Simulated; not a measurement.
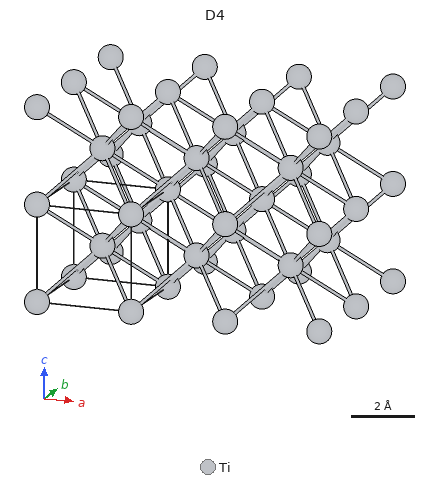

A crystal of Ti (set up in Im-3m), relaxed (cell and atoms) with several dispersion corrections. The picture shows the result with D4. Style: ball-and-stick. Shown: the conventional cell (2 times the calculation's cell), repeated 3 × 2 × 2 with one cell outlined, slightly off an axis. Lengths and directions refer to the drawn axes.

Computed with an electronic-structure code: PBE, built-in PAW. (plane-wave cutoff 420 eV; k-point mesh 11 × 11 × 11; occupations fermi-dirac; smearing width 0.05 eV; no spin polarisation; cell and atoms relaxed; force threshold 0.01 eV/Å)

| dispersion correction | volume (Å³/atom) | a (Å) |
| --- | --- | --- |
| D4 | 16.935 | 3.236 |
| D3(BJ)-ATM | 16.462 | 3.205 |
| D3(BJ) | 16.287 | 3.194 |
| none | ? | ? |

One row is withheld. What does the calculation give there?

With none the volume is the largest of the series, above D4 (16.935). The calculation gives 17.241 Å³/atom (a = 3.255 Å). In order of volume: D3(BJ) < D3(BJ)-ATM < D4 < none; the spread is 5.9 %.

Whether another phase lies lower wasn't checked.

Time and hardware: 4 timed runs behind this took 2.8 to 3.4 s of wall time each, on 2 threads of Intel Xeon Platinum 8259CL (Skylake/Cascade Lake). Of these: PBE cell relaxation, 2.8 s; PBE+D3(BJ) cell relaxation, 3.4 s; PBE+D4 cell relaxation, 3.4 s. This isn't a like-for-like benchmark. The hosts were shared, and the program was a development build.
